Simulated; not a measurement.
System: CoSi.

Input file:

```
crystal:
  lattice:
    - [2.781334, 0.0, 0.0]
    - [0.0, 2.781334, 0.0]
    - [0.0, 0.0, 2.781334]
  atoms:
    - { symbol: Co, position: [0.0, 0.0, 0.0], spin: 0.6 }
    - { symbol: Si, position: [0.5, 0.5, 0.5] }
magnetization:
  spin_polarized: true
kpoints:
  mp_grid: { grid: [12, 12, 12] }
  band_path:
    path:
      - [0.0, 0.0, 0.0]
      - [0.0, 0.5, 0.0]
      - [0.5, 0.5, 0.0]
      - [0.0, 0.0, 0.0]
      - [0.5, 0.5, 0.5]
      - [0.0, 0.5, 0.0]
      - [0.5, 0.5, 0.5]
      - [0.5, 0.5, 0.0]
    npoints: 8
scf:
  occupations: { method: fermi_dirac, width: 0.03 }
  lower_state_search: "off"
hamiltonian:
  xc: pbe
  pseudopotentials: { kind: paw }
output:
  eigenvalues: false
  eigenstates:
    nscf_kmesh: { grid: [12, 12, 12] }
    top_band: c20
    exchange_couplings: { magnetic: [{ species: Co }] }
  write_density: true
  write_potential: true
  elf: true
  volumetric_format: npy
```

Command:

```sh
dft run input.yaml --threads 2 --pin off --max-ram 5120MiB --backend cpu --events-out ev --progress --plain --runs-dir out
```

Below, planes, directions and counts refer to the conventional cell (a = 2.78 Å, b = 2.78 Å, c = 2.78 Å, α = 90.00°, β = 90.00°, γ = 90.00°).

Space group Pm-3m; a cell that goes back to a database of computed crystals (as listed there, or changed since), not necessarily the ambient phase; spin-polarised.

Computed with DFT, PBE, PAW with the program's default frozen-core files, scalar-relativistic.

What will maps of the valence pseudo-density, electron localisation function and spin density show?

Answer. Co–Si (2.41 Å): ρ at the midpoint is about 0.41 e/Å³; the ELF peaks at about 0.65 in the valence shell of Si, 0.9 Å from its nucleus, and is about 0.45 at the midpoint.
The largest spin moments sit on Co: +0.6 μB in one cell of 2 atoms: parallel main moments, as they must be, since the calculation's own cell holds one magnetic site. The cell of the calculation (2 atoms) carries 0.6 μB of net spin moment.

Metal or insulator at this level of theory?

Answer. It is gapless in this calculation (a metal or semimetal).

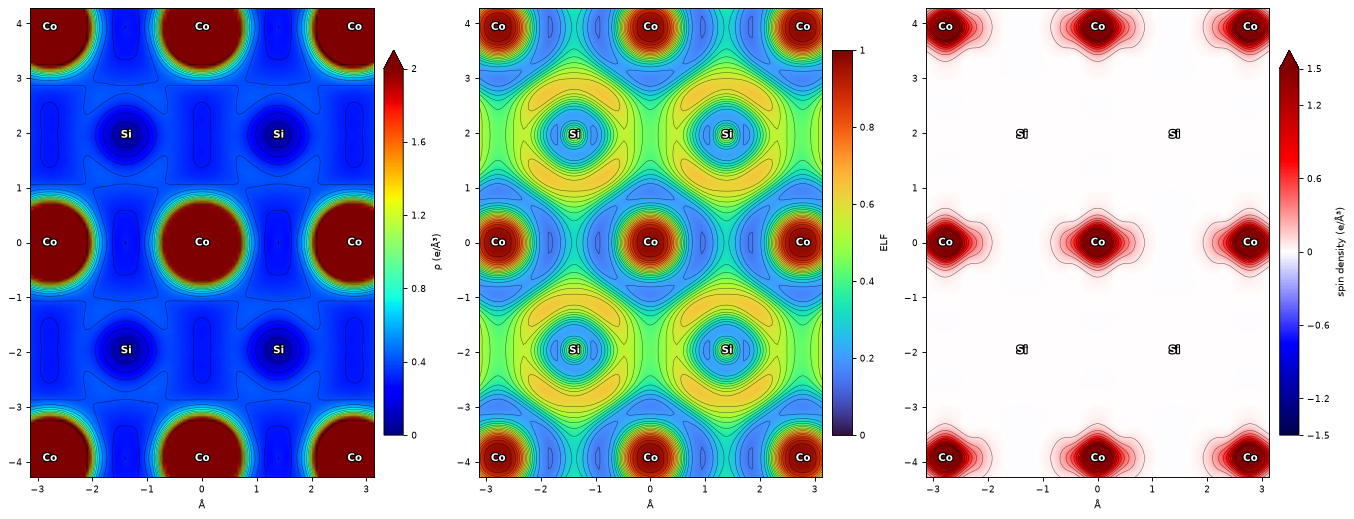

Computed valence pseudo-density, electron localisation function and spin density on the (101̄) plane of the conventional cell, in this order. 

The run behind this (2 atoms in its input) needed 49 s on 2 threads of Arm Neoverse V2, with a peak memory of 0.8 GiB. The host was shared with other jobs. The program was a development build.
